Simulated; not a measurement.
# What a change does: single-point calculation on BN

System: BN (Cmcm, 4 atoms in the cell).
Method of run 1: DFT PBE+D3(BJ), scalar-relativistic, plane waves, PAW, no spin polarisation.

The structure derives from an entry of the Crystallography Open Database. Text and figures count atoms from 1; the logs count them from 0 in places.

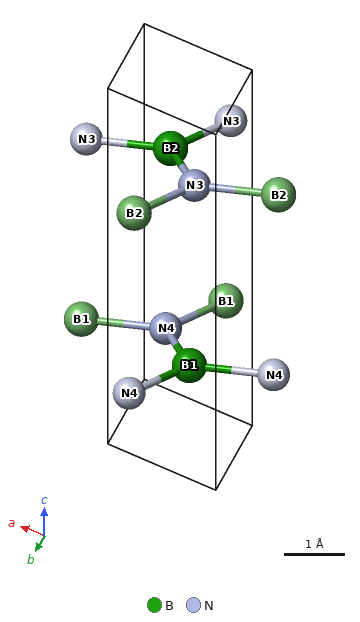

**Figure 1.** The input geometry (ball-and-stick view of the cell of the calculation, seen at an oblique angle; neighbours outside the cell are drawn fainter; atoms are numbered from 1 in the order of the input). An atom can appear more than once, as a periodic image. Near neighbours in the periodic cell (some may lie outside the picture): B has 3 N at 1.45 Å; N has 3 B at 1.45 Å.

## Input, run 1
```yaml
crystal:
  lattice:
    - [2.5064381127, 0.0, 0.0]
    - [-1.2532190564, 2.1706390786, 0.0]
    - [0.0, 0.0, 6.616847452]
  atoms:
    - { symbol: B, position: [0.3471541478, 0.6943082956, 0.25] }
    - { symbol: B, position: [0.6528458522, 0.3056917044, 0.75] }
    - { symbol: "N", position: [0.3195292851, 0.6390585701, 0.75] }
    - { symbol: "N", position: [0.6804707149, 0.3609414299, 0.25] }
basis:
  ecutwfc: 420
kpoints:
  mp_grid: { grid: [12, 12, 4] }
hamiltonian:
  xc: pbe
  dispersion: d3bj
scf:
  occupations: { method: gaussian, width: 0.05 }
output:
  forces: true
  stress: true
  eigenvalues: true
```

Command:
```bash
dft run input.yaml --threads 2 --pin off --max-ram 5120MiB --backend cpu --events-out ev --progress --plain --runs-dir out
```

Hardware: 2 threads of Arm Neoverse V1, 24 GiB of memory available, shared host.

## Output, shortened to warnings, some set-up lines, iterations and results (run 1)
```
Basis set: ecut = 420 eV, 713 PW (Γ), exchange–correlation on 36×36×90 points (8 copies of the dense FFT grid, shifted against one another)
Symmetry: 8 space group operations
k-points: 129 of 576
Initial density: superposition of atomic densities (neutral atoms: chi_scale 0, normalization atom), corrected by the library's trained network
[...]
SCF iter   1: F=—  HF=-1085.370143 eV  |F-HF|=—  |Δ(HF+E_count)|=         —  Δρ=1.48e-3  dr2=2.07e-4  ethr=1.77e-3  ⟨swp⟩=6.7  Hψ=9451  notcnv=0
SCF iter   2: F=—  HF=-1085.371196 eV  |F-HF|=—  |Δ(HF+E_count)|=   1.05e-3  Δρ=7.42e-4  dr2=4.15e-5  ethr=1.30e-6  ⟨swp⟩=2.1  Hψ=3560  notcnv=0
SCF iter   3: F=—  HF=-1085.371495 eV  |F-HF|=—  |Δ(HF+E_count)|=   2.99e-4  Δρ=3.43e-4  dr2=8.72e-6  ethr=2.59e-7  ⟨swp⟩=2.0  Hψ=2441  notcnv=0
SCF iter   4: F=-1085.371574 eV  HF=-1085.371574 eV  |F-HF|=2.08e-7  |Δ(HF+E_count)|=   7.90e-5  Δρ=1.76e-5  dr2=4.20e-8  ethr=5.45e-8  ⟨swp⟩=2.0  Hψ=2572  notcnv=0
SCF iter   5: F=-1085.371574 eV  HF=-1085.371574 eV  |F-HF|=9.59e-9  |Δ(HF+E_count)|=   2.23e-7  Δρ=4.11e-6  dr2=3.26e-9  ethr=2.63e-10  ⟨swp⟩=2.0  Hψ=2574  notcnv=0
SCF iter   6: F=-1085.371574 eV  HF=-1085.371574 eV  |F-HF|=1.76e-10  |Δ(HF+E_count)|=   1.13e-8  Δρ=5.48e-7  dr2=5.78e-11  ethr=2.04e-11  ⟨swp⟩=1.2  Hψ=4989  notcnv=0
SCF 1 converged in 6 iterations: F = -1085.371574 eV  dr2 = 5.78e-11
SCF converged after 6 iterations
Free energy (F): -1085.371574 eV
Harris-Foulkes:  -1085.371574 eV  (|F-HF|=1.76e-10)
Internal energy: -1085.371574 eV  (E = F + TS)
E sigma→0 (E₀):  -1085.371574 eV
Fermi energy:    6.826728 eV
--- Per-component energies (eV) ---
  E_band       = -37.514853
  E_kinetic    = 366.653294
  E_local      = -688.975768  (includes V_loc(G=0)·N_el)
  E_nonlocal   = 115.601353
  E_hartree    = 221.820239
  E_xc         = -184.393802
  E_vxc        = -228.773797  (∫ρ·V_xc dr)
  E_paw        = -413.613236  (= ΣΔE_a)
  E_vpaw       = -45.660706  (= ΣTr[D̂ρ^β])
  E_aug_tail   = 0.000201  (compensation charges beyond the density's cutoff)
  E_ewald      = -501.897832
  E_disp       = -0.566023  (pairwise vdW)
  E_smearing   = -0.000000  (= −TS)
  E_closure    = -0.000000  (closes the sum)
  Σ components = -1085.371574   (vs F -1085.371574, Δ=0.00e0)
--- Forces (eV/Å), atoms counted from 1 ---
  atom   1  B      0.00000000    -0.00581061    -0.00000000
  atom   2  B     -0.00000000     0.00581061     0.00000000
  atom   3  N     -0.00000000     0.00437007     0.00000000
  atom   4  N      0.00000000    -0.00437007    -0.00000000
  max |Σ_I F_I| component: 0.00e0 eV/Å
--- Stress (GPa, compression-positive) ---
        0.070922       0.000000       0.000000
        0.000000      -0.106333       0.000000
        0.000000       0.000000       0.012658
  P = ⅓ Tr σ = -0.0076 GPa (-0.076 kbar)
```

The input of run 2 differs as follows (lines with − go, lines with + come):
```diff
-  mp_grid: { grid: [12, 12, 4] }
+  mp_grid: { grid: [15, 15, 5] }
```

Predict how the results change.

The free energy of run 2 is 0.03 meV per atom lower, which measures how much it depends on this numerical setting. The number of SCF iterations is the same. The irreducible k-points go from 129 to 192.

## Output, shortened to warnings, some set-up lines, iterations and results (run 2)
```
Basis set: ecut = 420 eV, 713 PW (Γ), exchange–correlation on 36×36×90 points (8 copies of the dense FFT grid, shifted against one another)
Symmetry: 8 space group operations
k-points: 192 of 1125
Initial density: superposition of atomic densities (neutral atoms: chi_scale 0, normalization atom), corrected by the library's trained network
[...]
SCF iter   1: F=—  HF=-1085.370256 eV  |F-HF|=—  |Δ(HF+E_count)|=         —  Δρ=1.49e-3  dr2=2.08e-4  ethr=1.77e-3  ⟨swp⟩=6.6  Hψ=14165  notcnv=0
SCF iter   2: F=—  HF=-1085.371300 eV  |F-HF|=—  |Δ(HF+E_count)|=   1.04e-3  Δρ=7.43e-4  dr2=4.20e-5  ethr=1.30e-6  ⟨swp⟩=2.1  Hψ=5286  notcnv=0
SCF iter   3: F=—  HF=-1085.371599 eV  |F-HF|=—  |Δ(HF+E_count)|=   2.99e-4  Δρ=3.45e-4  dr2=8.77e-6  ethr=2.62e-7  ⟨swp⟩=2.0  Hψ=3636  notcnv=0
SCF iter   4: F=-1085.371679 eV  HF=-1085.371679 eV  |F-HF|=2.02e-7  |Δ(HF+E_count)|=   8.02e-5  Δρ=1.80e-5  dr2=4.61e-8  ethr=5.48e-8  ⟨swp⟩=2.0  Hψ=3840  notcnv=0
SCF iter   5: F=-1085.371679 eV  HF=-1085.371679 eV  |F-HF|=7.86e-9  |Δ(HF+E_count)|=   2.22e-7  Δρ=4.16e-6  dr2=3.65e-9  ethr=2.88e-10  ⟨swp⟩=2.0  Hψ=3834  notcnv=0
SCF iter   6: F=-1085.371679 eV  HF=-1085.371679 eV  |F-HF|=2.03e-10  |Δ(HF+E_count)|=   9.71e-9  Δρ=5.50e-7  dr2=5.50e-11  ethr=2.28e-11  ⟨swp⟩=1.2  Hψ=7425  notcnv=0
SCF 1 converged in 6 iterations: F = -1085.371679 eV  dr2 = 5.50e-11
SCF converged after 6 iterations
Free energy (F): -1085.371679 eV
Harris-Foulkes:  -1085.371679 eV  (|F-HF|=2.03e-10)
Internal energy: -1085.371679 eV  (E = F + TS)
E sigma→0 (E₀):  -1085.371679 eV
Fermi energy:    6.866033 eV
--- Per-component energies (eV) ---
  E_band       = -37.514863
  E_kinetic    = 366.652059
  E_local      = -688.975915  (includes V_loc(G=0)·N_el)
  E_nonlocal   = 115.602653
  E_hartree    = 221.820253
  E_xc         = -184.393463
  E_vxc        = -228.773349  (∫ρ·V_xc dr)
  E_paw        = -413.613614  (= ΣΔE_a)
  E_vpaw       = -45.661090  (= ΣTr[D̂ρ^β])
  E_aug_tail   = 0.000201  (compensation charges beyond the density's cutoff)
  E_ewald      = -501.897832
  E_disp       = -0.566023  (pairwise vdW)
  E_smearing   = -0.000000  (= −TS)
  E_closure    = -0.000000  (closes the sum)
  Σ components = -1085.371679   (vs F -1085.371679, Δ=0.00e0)
--- Forces (eV/Å), atoms counted from 1 ---
  atom   1  B      0.00000000    -0.00581130    -0.00000000
  atom   2  B     -0.00000000     0.00581130     0.00000000
  atom   3  N     -0.00000000     0.00437854     0.00000000
  atom   4  N      0.00000000    -0.00437854    -0.00000000
  max |Σ_I F_I| component: 0.00e0 eV/Å
--- Stress (GPa, compression-positive) ---
        0.075653       0.000000       0.000000
        0.000000      -0.101634       0.000000
        0.000000       0.000000       0.013947
  P = ⅓ Tr σ = -0.0040 GPa (-0.040 kbar)
```

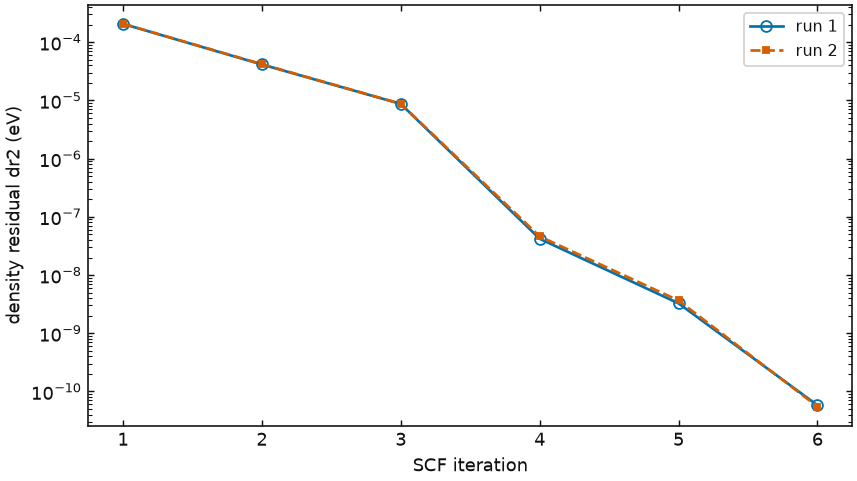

**Figure 2.** Convergence of the two runs: density residual dr2 against the SCF iteration. Run 1 takes 6 iterations in all, and run 2 takes 6.

## The two runs side by side

| quantity | run 1 | run 2 |
| --- | --- | --- |
| outcome | converged | converged |
| free energy per atom (eV) | −271.3429 | −271.3429 |
| gap on the mesh (eV) | 4.03 | 4.04 |
| pressure (GPa) | −0.01 | 0.00 |
| largest force (eV/Å) | 0.006 | 0.006 |
| SCF iterations | 6 | 6 |
| irreducible k-points | 129 | 192 |
| plane waves at Γ | 713 | 713 |
| wall time (shared host) | 2 s | 2.6 s |
